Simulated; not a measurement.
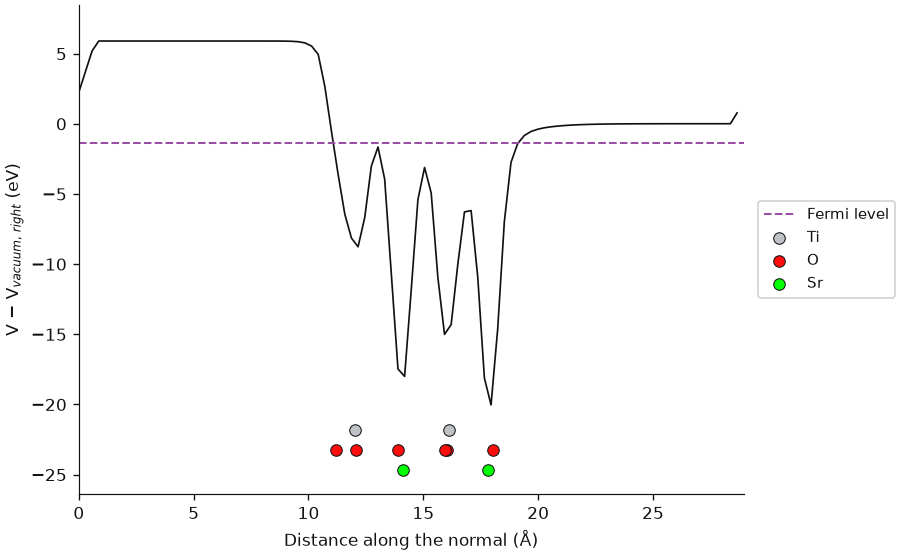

Plane-averaged electrostatic potential energy of an electron across the slab; circles at the bottom mark the heights of the atoms.

Structure: SrTiO$_{3}$ (slab), 10 atoms in the cell.

DFT PBE, scalar-relativistic, plane waves, PAW, no spin polarisation, 7×7×1 k mesh, 420 eV cutoff, Gaussian smearing of 0.05 eV.

What is the work function?

Answer. The work function is 1.40 eV at the right face and 7.29 eV at the left.

Do the two faces differ, and what does that say about the slab's dipole?

Answer. The vacuum level is 5.89 eV higher at the left than at the right, so the slab carries a dipole along its normal; the ramp in the vacuum, at or near the edge of the plot, is the dipole correction that keeps each side flat.

How thick are slab and vacuum?

Answer. The outermost atoms are 6.8 Å apart, which leaves 22.1 Å of vacuum in a cell 29.0 Å high.

The atoms aren't at rest in this cell (largest force 3.4 eV/Å), so the relaxed material can differ.

Time and hardware: the PBE single point behind this (10 atoms in its input) took 24 s of wall time on 4 threads of Intel Xeon at 2.7 GHz, with a peak memory of 0.99 GiB. The host was shared, and the program was a development build.
